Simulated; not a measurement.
System: BaHI, space group P4/nmm (No. 129), 6 atoms in the cell, relaxed with r2SCAN; a = 4.740 Å, c = 7.824 Å (tetragonal axes). Run without spin-orbit coupling: PBE, built-in PAW set, 6×6×4 k mesh, 420 eV cutoff, Fermi-Dirac smearing of 0.02 eV. Run with it: PBE, built-in PAW set, 6×6×4 k mesh, 420 eV cutoff, fixed occupations. Neither carries moments.

Without spin-orbit coupling the direct gap is 2.77 eV at Z.

> What does spin-orbit coupling change near the gap?

The vertical gap goes from 2.77 to 2.66 eV at Z. The smallest gap over all k points computed narrows from 2.77 eV (valence top at Z, conduction bottom at Z) to 2.66 eV.

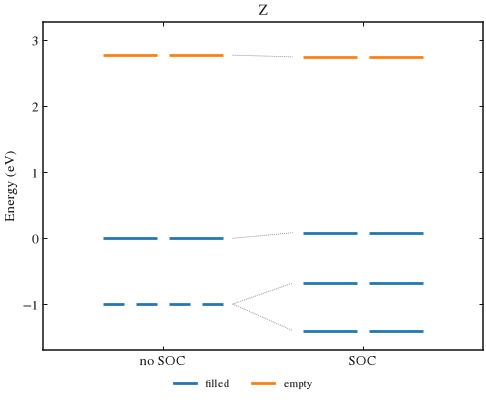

Levels at Z, each bar one state with spin counted. Zero is the valence top without spin-orbit coupling, and the two sets are aligned on the mean of the six top valence states at Z.

LDA, GGA and most meta-GGA functionals understate gaps.

Of two timed runs behind this (inputs of 6 atoms), the shorter took 7 s of wall time and the longer 9.2 s, on 2 threads of AMD EPYC 7R13 (Zen 3), plus one NVIDIA H100 GPU for one of the runs. For example: PBE band structure, 9.2 s on 2 threads. The hosts were shared with other jobs. The program was a development build.
